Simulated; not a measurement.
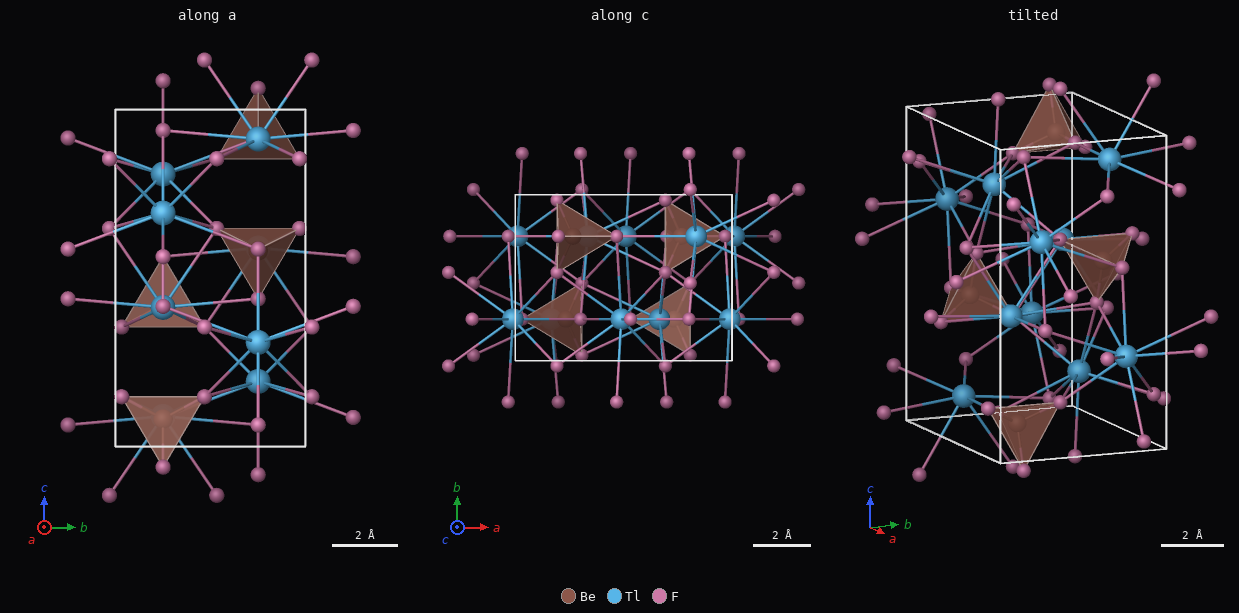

Drawn in the polyhedral manner and seen along the a axis, along the c axis and slightly off an axis. The edges of the conventional unit cell are marked. A few atoms beyond the faces are included.

The formula is BeTl$_{2}$F$_{4}$. It is primitive orthorhombic, space group Pnma (No. 62). The cell comprises 4 formula units: 4 Be, 8 Tl, 16 F. Taking every contact within bonding distance, one finds Be 4, Tl 7 to 9 (mean 8.0) and F 5.

The cell started as a measured structure from the Crystallography Open Database. The atoms were relaxed in a fixed cell with the program, DFT, PBE, plane-wave PAW, scalar-relativistic.

Run time: the run behind this (28 atoms in its input) needed 3.3 min of wall time on one thread of Arm Neoverse V2. The host was shared with other jobs. The program was a development build.
